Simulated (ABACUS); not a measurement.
Geometry relaxation, with input and output: CsI (part 2 of 2)

CsI (2 atoms in the cell); Kohn-Sham DFT of a periodic cell, PBEsol, GBRV ultrasoft 1.5 PBEsol, no spin polarisation (ABACUS 3.10.1); cutoff 544.23 eV, 5×5×5 k-mesh, fermi-dirac of 0.05 eV. The structure derives from an entry of the Crystallography Open Database.

The program's output, continued:
```
 Density error is 1.19202498892e-07
                          Error Threshold = 1.15569909326e-08
----------------------------------------------------------
     Energy           Rydberg                 eV
----------------------------------------------------------
 E_KohnSham     -128.2498808774      -1744.9291477542
 E_Harris       -128.2498020271      -1744.9280749405
 E_Fermi        0.4385242733         5.9664288276
----------------------------------------------------------

 PW ALGORITHM --------------- ION=   1  ELEC=   6--------------------------------

 Density error is 2.64118007183e-09
                          Error Threshold = 7.45015618073e-10
----------------------------------------------------------
     Energy           Rydberg                 eV
----------------------------------------------------------
 E_KohnSham     -128.2498809268      -1744.9291484254
 E_KS(sigma->0) -128.2498809268      -1744.9291484254
 E_Harris       -128.2499202620      -1744.9296836088
 E_band         -4.0837671022        -55.5625018952
 E_one_elec     -2.8910561948        -39.3348374877
 E_Hartree      7.8075442150         106.2270887114
 E_xc           -78.0176739756       -1061.4849107739
 E_Ewald        -55.1486949714       -750.3364888753
 E_entropy(-TS) -0.0000000000        -0.0000000000
 E_descf        0.0000000000         0.0000000000
 E_exx          0.0000000000         0.0000000000
 E_Fermi        0.4385723797         5.9670833492
----------------------------------------------------------

 charge density convergence is achieved
 final etot is -1744.9291484 eV
 EFERMI = 5.9670833492 eV

 STATE ENERGY(eV) AND OCCUPATIONS    NSPIN == 1
 1/3 kpoint (Cartesian) = 0.0000 0.0000 0.0000 (2601 pws)
       1       -16.9773      0.0160000
       2       -7.42501      0.0160000
       3       -3.65019      0.0160000
       4       -3.65019      0.0160000
       5       -3.65019      0.0160000
       6        3.25054      0.0160000
       7        3.25054      0.0160000
       8        3.25054      0.0160000
       9        7.16911    5.80080e-13
      10        7.36483    1.15730e-14
      11        7.36483    1.15730e-14
      12        11.1787    8.64471e-48

 2/3 kpoint (Cartesian) = 0.044357 0.0000 0.0000 (2645 pws)
       1       -16.9670      0.0960000
       2       -7.43081      0.0960000
       3       -3.71030      0.0960000
       4       -3.62397      0.0960000
       5       -3.62397      0.0960000
       6        2.56311      0.0960000
       7        3.18929      0.0960000
       8        3.18929      0.0960000
       9        7.61010    5.14305e-16
      10        7.95338    5.36429e-19
      11        8.31969    3.53032e-22
      12        11.0519    6.54372e-46

 3/3 kpoint (Cartesian) = 0.088715 0.0000 0.0000 (2645 pws)
       1       -16.9501      0.0960000
       2       -7.44426      0.0960000
       3       -3.78629      0.0960000
       4       -3.58062      0.0960000
       5       -3.58062      0.0960000
       6        1.76168      0.0960000
       7        3.08612      0.0960000
       8        3.08612      0.0960000
       9        8.24471    1.58159e-21
      10        9.45493    4.86626e-32
      11        9.89635    7.12946e-36
      12        10.2532    5.67165e-39

------------------------------------------------------------------------------------------
 TOTAL-FORCE (eV/Angstrom)
------------------------------------------------------------------------------------------
                       Cs1         0.0000000000         0.0000000000         0.0000000000
                        I1         0.0000000000         0.0000000000         0.0000000000
------------------------------------------------------------------------------------------

----------------------------------------------------------------
 TOTAL-STRESS (KBAR)
----------------------------------------------------------------
        -0.4745929124         0.0000000000        -0.0000000000
        -0.0000000000        -0.4745929124         0.0000000000
        -0.0000000000         0.0000000000        -0.4745929124
----------------------------------------------------------------
 TOTAL-PRESSURE: -0.474593 KBAR

 --------------------------------------------
 !FINAL_ETOT_IS -1744.9291484254126772 eV
 --------------------------------------------
```

File opt.log:
```
      Step          Energy          fmax
FIRE:    0    -1744.923187        0.143538
FIRE:    1    -1744.923780        0.136690
FIRE:    2    -1744.924856        0.123099
FIRE:    3    -1744.926200        0.103392
FIRE:    4    -1744.927546        0.077805
FIRE:    5    -1744.928605        0.047478
FIRE:    6    -1744.929148        0.013576
```

Trajectory as extended XYZ (Å, eV, eV/Å), 7 frames, from step=0 to step=6:
```
2
Lattice="4.5667 0.0000 0.0000 0.0000 4.5667 0.0000 0.0000 0.0000 4.5667" Properties=species:S:1:pos:R:3:forces:R:3 step=0 energy=-1744.92319 pressure_GPa=-0.48
Cs    0.0000    0.0000    0.0000    0.0000   0.0000   0.0000
I     2.2833    2.2833    2.2833    0.0000   0.0000   0.0000
2
Lattice="4.5634 0.0000 0.0000 0.0000 4.5634 0.0000 0.0000 0.0000 4.5634" Properties=species:S:1:pos:R:3:forces:R:3 step=1 energy=-1744.92378 pressure_GPa=-0.46
Cs    0.0000    0.0000    0.0000    0.0000   0.0000   0.0000
I     2.2817    2.2817    2.2817    0.0000   0.0000   0.0000
2
Lattice="4.5570 0.0000 0.0000 0.0000 4.5570 0.0000 0.0000 0.0000 4.5570" Properties=species:S:1:pos:R:3:forces:R:3 step=2 energy=-1744.92486 pressure_GPa=-0.42
Cs    0.0000    0.0000    0.0000    0.0000   0.0000   0.0000
I     2.2785    2.2785    2.2785    0.0000   0.0000   0.0000
2
Lattice="4.5479 0.0000 0.0000 0.0000 4.5479 0.0000 0.0000 0.0000 4.5479" Properties=species:S:1:pos:R:3:forces:R:3 step=3 energy=-1744.92620 pressure_GPa=-0.35
Cs    0.0000    0.0000    0.0000    0.0000   0.0000   0.0000
I     2.2739    2.2739    2.2739    0.0000   0.0000   0.0000
2
Lattice="4.5363 0.0000 0.0000 0.0000 4.5363 0.0000 0.0000 0.0000 4.5363" Properties=species:S:1:pos:R:3:forces:R:3 step=4 energy=-1744.92755 pressure_GPa=-0.27
Cs    0.0000    0.0000    0.0000    0.0000   0.0000   0.0000
I     2.2682    2.2682    2.2682    0.0000   0.0000   0.0000
2
Lattice="4.5231 0.0000 0.0000 0.0000 4.5231 0.0000 0.0000 0.0000 4.5231" Properties=species:S:1:pos:R:3:forces:R:3 step=5 energy=-1744.92861 pressure_GPa=-0.16
Cs    0.0000    0.0000    0.0000    0.0000   0.0000   0.0000
I     2.2616    2.2616    2.2616    0.0000   0.0000   0.0000
2
Lattice="4.5088 0.0000 0.0000 0.0000 4.5088 0.0000 0.0000 0.0000 4.5088" Properties=species:S:1:pos:R:3:forces:R:3 step=6 energy=-1744.92915 pressure_GPa=-0.05
Cs    0.0000    0.0000    0.0000    0.0000   0.0000   0.0000
I     2.2544    2.2544    2.2544    0.0000   0.0000   0.0000
```

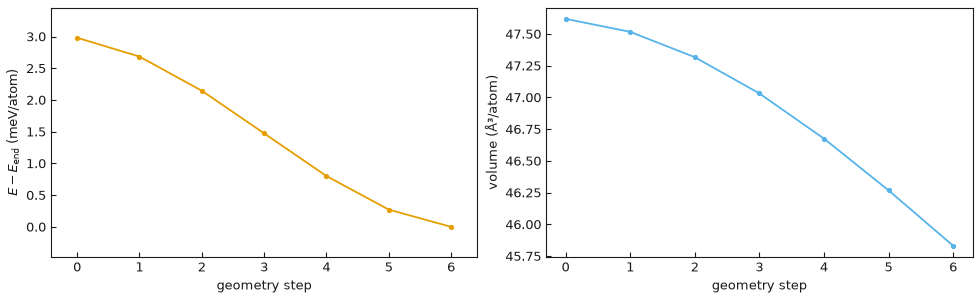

*Progress of the relaxation, step by step (steps are counted from 0).*

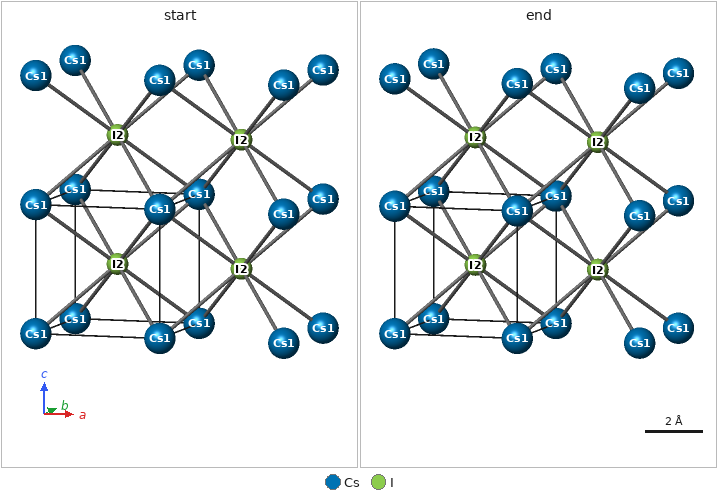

*Before (left) and after (right) the relaxation, at one scale (ball-and-stick view of the cell of the calculation, repeated 2 × 1 × 2, seen slightly off an axis).*

Over 6 geometry steps the energy falls by 3.0 meV per atom. All forces vanish by symmetry, so only the cell relaxes. The pressure goes from −0.48 to −0.05 GPa. No atom moves by more than 0.005 Å relative to the cell. The drawn cell changes as follows: a = b = c 4.567 → 4.509 Å (−1.3 %); the volume changes by −3.8 %. Among the contacts that change: Cs1–I2 3.955 → 3.905 Å. The space group stays Pm-3m (No. 221). (Atoms are counted from 1 in the order of the input.)

The run was set up as follows.

Input file:
```python
"""Relaxation by an ASE optimiser with ABACUS as a small file-based calculator."""
import re
import subprocess
import spglib
from ase import Atoms
import numpy as np
from ase.calculators.calculator import Calculator, all_changes
from ase.filters import FrechetCellFilter
from ase.io import read
from ase.optimize import FIRE
from ase.stress import full_3x3_to_voigt_6_stress
from ase.units import Bohr, GPa

atoms = read("CsI.cif")
cell, frac, numbers = spglib.standardize_cell((atoms.cell[:], atoms.get_scaled_positions(), atoms.numbers), to_primitive=True, symprec=1e-4)
atoms = Atoms(numbers=numbers, cell=cell, scaled_positions=frac, pbc=True)  # the primitive cell
atoms = atoms[(-atoms.numbers).argsort(kind="stable")]  # ABACUS lists atoms element by element
pseudo = {'Cs': 'cs_pbesol_v1.uspp.F.UPF', 'I': 'i_pbesol_v1.uspp.F.UPF'}
orbital = {}
magmoms = None
kmesh = [5, 5, 5]
params = {
    'suffix': 'CsI',
    'calculation': 'scf',
    'basis_type': 'pw',
    'pseudo_dir': './',
    'symmetry': 1,
    'dft_functional': 'pbesol',
    'ecutwfc': 40,
    'pseudo_rcut': 10,
    'nspin': 1,
    'nbands': 12,
    'ks_solver': 'dav',
    'smearing_method': 'fd',
    'smearing_sigma': 0.00367493,
    'scf_thr': 1e-08,
    'scf_nmax': 100,
    'mixing_type': 'broyden',
    'mixing_beta': 0.7,
    'cal_force': 1,
    'cal_stress': 1,
    'ecutrho': 320,
    'kpar': 4,
}


def write_input(atoms):
    symbols = atoms.get_chemical_symbols()
    elements = list(dict.fromkeys(symbols))
    lines = ["ATOMIC_SPECIES"] + [f"{e} {atoms.get_masses()[symbols.index(e)]:.4f} {pseudo[e]}" for e in elements]
    if orbital:
        lines += ["", "NUMERICAL_ORBITAL"] + [orbital[e] for e in elements]
    lines += ["", "LATTICE_CONSTANT", f"{1 / Bohr:.10f}", "", "LATTICE_VECTORS"]
    lines += [" ".join(f"{x:.10f}" for x in v) for v in atoms.cell]
    lines += ["", "ATOMIC_POSITIONS", "Direct"]
    for e in elements:
        lines += ["", e, "0.0", str(symbols.count(e))]
        for i, p in enumerate(atoms.get_scaled_positions(wrap=False)):
            if symbols[i] == e:
                mag = "" if magmoms is None else " mag " + " ".join(str(x) for x in (magmoms[i] if isinstance(magmoms[i], list) else [magmoms[i]]))
                lines.append(" ".join(f"{x:.10f}" for x in p) + " 1 1 1" + mag)
    open("STRU", "w").write("\n".join(lines) + "\n")
    open("KPT", "w").write("K_POINTS\n0\nGamma\n%d %d %d 0 0 0\n" % tuple(kmesh))
    open("INPUT", "w").write("INPUT_PARAMETERS\n" + "".join(f"{k:<20s}{v}\n" for k, v in params.items()))


class Abacus(Calculator):
    implemented_properties = ["energy", "free_energy", "forces", "stress"]

    def calculate(self, atoms=None, properties=("energy",), system_changes=all_changes):
        super().calculate(atoms, properties, system_changes)
        write_input(self.atoms)
        subprocess.run(['mpirun', '-np', '4', 'abacus'], check=True)
        log = open("OUT.CsI/running_scf.log").read()
        if "charge density convergence is achieved" not in log:
            raise RuntimeError("SCF not converged")
        rows = lambda title, n: np.array([l.split()[-3:] for l in log.split(title)[-1].split("\n")[2:2 + n]], float)
        energy = float(re.findall(r"FINAL_ETOT_IS (\S+)", log)[-1])
        stress = -rows("TOTAL-STRESS", 3) / 10 * GPa  # ABACUS prints kbar, compression positive
        self.results = dict(energy=energy, free_energy=energy, forces=rows("TOTAL-FORCE", len(self.atoms)), stress=full_3x3_to_voigt_6_stress(stress))


atoms.calc = Abacus()
opt = FIRE(FrechetCellFilter(atoms), logfile="opt.log", trajectory="relax.traj")
print("optimiser converged:", opt.run(fmax=0.02, steps=60))
```

File CsI.cif:
```
data_CsI
_cell_length_a 4.56670000
_cell_length_b 4.56670000
_cell_length_c 4.56670000
_cell_angle_alpha 90.00000000
_cell_angle_beta 90.00000000
_cell_angle_gamma 90.00000000
_space_group_name_H-M_alt 'Pm-3m'
_space_group_name_Hall '-P 4 2 3'
_space_group_IT_number 221
loop_
_space_group_symop_operation_xyz
'x,y,z'
'-x,-y,-z'
'-y,x,z'
'y,-x,-z'
'-x,-y,z'
'x,y,-z'
'y,-x,z'
'-y,x,-z'
'x,-y,-z'
'-x,y,z'
'-y,-x,-z'
'y,x,z'
'-x,y,-z'
'x,-y,z'
'y,x,-z'
'-y,-x,z'
'z,x,y'
'-z,-x,-y'
'z,-y,x'
'-z,y,-x'
'z,-x,-y'
'-z,x,y'
'z,y,-x'
'-z,-y,x'
'-z,x,-y'
'z,-x,y'
'-z,-y,-x'
'z,y,x'
'-z,-x,y'
'z,x,-y'
'-z,y,x'
'z,-y,-x'
'y,z,x'
'-y,-z,-x'
'x,z,-y'
'-x,-z,y'
'-y,z,-x'
'y,-z,x'
'-x,z,y'
'x,-z,-y'
'-y,-z,x'
'y,z,-x'
'-x,-z,-y'
'x,z,y'
'y,-z,-x'
'-y,z,x'
'x,-z,y'
'-x,z,-y'
loop_
_atom_site_label
_atom_site_type_symbol
_atom_site_symmetry_multiplicity
_atom_site_Wyckoff_symbol
_atom_site_fract_x
_atom_site_fract_y
_atom_site_fract_z
_atom_site_occupancy
Cs1 Cs 1 a 0.0000000000 0.0000000000 0.0000000000 1
I1 I 1 b 0.5000000000 0.5000000000 0.5000000000 1
```

File INPUT:
```
INPUT_PARAMETERS
suffix              CsI
calculation         scf
basis_type          pw
pseudo_dir          ./
symmetry            1
dft_functional      pbesol
ecutwfc             40
pseudo_rcut         10
nspin               1
nbands              12
ks_solver           dav
smearing_method     fd
smearing_sigma      0.00367493
scf_thr             1e-08
scf_nmax            100
mixing_type         broyden
mixing_beta         0.7
cal_force           1
cal_stress          1
ecutrho             320
kpar                4
```

File STRU:
```
ATOMIC_SPECIES
Cs 132.9055 cs_pbesol_v1.uspp.F.UPF
I 126.9045 i_pbesol_v1.uspp.F.UPF

LATTICE_CONSTANT
1.8897261258

LATTICE_VECTORS
4.5088366620 0.0000000000 0.0000000000
0.0000000000 4.5088366620 0.0000000000
0.0000000000 0.0000000000 4.5088366620

ATOMIC_POSITIONS
Direct

Cs
0.0
1
0.0000000000 0.0000000000 0.0000000000 1 1 1

I
0.0
1
0.5000000000 0.5000000000 0.5000000000 1 1 1
```

File KPT:
```
K_POINTS
0
Gamma
5 5 5 0 0 0
```

Launched with:
```bash
OMP_NUM_THREADS=1 python run_abacus.py > log
```

Summary:

```json
{"quantity": "outcome", "value": "converged"}
{"quantity": "space group (tolerance 0.01 Å)", "value": "Pm-3m (221)"}
{"quantity": "electrons treated", "value": "16"}
{"quantity": "free energy", "value": "−1744.9291 eV"}
{"quantity": "Fermi energy", "value": "5.967 eV"}
{"quantity": "gap on the k-point mesh", "value": "3.89 eV"}
{"quantity": "pressure", "value": "−0.05 GPa"}
{"quantity": "final volume", "value": "91.66 Å³"}
{"quantity": "largest force (length of the vector) at the end", "value": "under 0.001 eV/Å"}
{"quantity": "final cell", "value": "a = 4.509 Å, b = 4.509 Å, c = 4.509 Å, α = 90.00°, β = 90.00°, γ = 90.00°"}
{"quantity": "hardware", "value": "4 threads of Intel Xeon (Sapphire Rapids), 16 GiB of memory available, shared host"}
```
